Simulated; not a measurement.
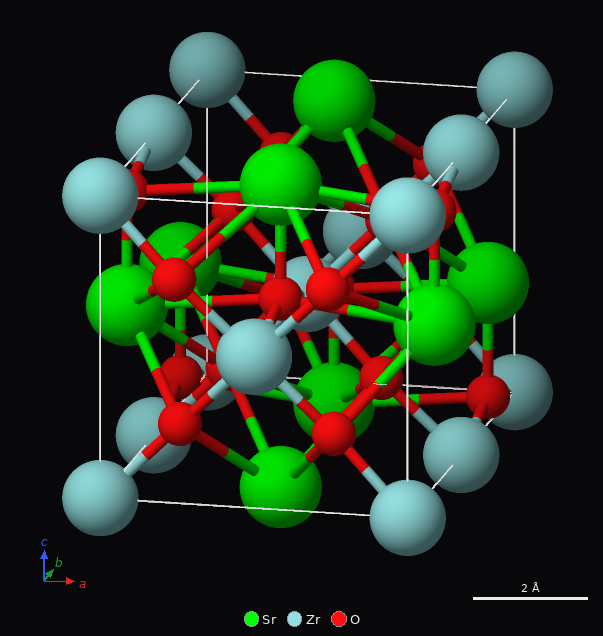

Drawn in the ball-and-stick manner and seen slightly off an axis. Thin lines show the conventional unit cell, with boundary atoms drawn in all their periodic places.

SrZrO₃, space group Imma (No. 74), a = 5.58 Å, b = 8.30 Å, c = 5.56 Å, α = 90.00°, β = 90.00°, γ = 90.00°.

Results below were computed with an electronic-structure code, DFT PBE, scalar-relativistic, plane waves, PAW; the settings were a plane-wave cutoff of 420 eV, k-points about 0.27 Å⁻¹ apart, Gaussian smearing of 0.02 eV, no spin polarisation.

Question: Predict the gap.

Answer: An insulator at this level, with a gap of 3.61 eV on the k-mesh (the true edges may lie between mesh points, so the gap can be somewhat smaller).

Question: What pressure does the cell stand under at this volume?

Answer: The computed pressure is 25.5 GPa (compressed: it would expand). The stress isn't hydrostatic: its largest component is 43.0 GPa in size.

The structure was taken from a structure listed in the Materials Project. The cell was then strained or its atoms displaced on purpose. It was run through an electronic-structure code as a DFT input.

At this level of theory the cell isn't at rest (compressed, at 26 GPa and forces up to 3.7 eV/Å), so its distances can differ from those at equilibrium, the more so the softer the solid.

The PBE single point behind this (10 atoms in its input) took 11 s on 2 threads of Intel Xeon Platinum 8375C (Ice Lake), with a peak memory of 0.57 GiB. The command was `dft run input.yaml --threads 2 --pin off --max-ram 3584MiB --backend cpu --events-out ev --progress --plain --runs-dir out`. The host was shared, so the time is rough. The program was a development build.
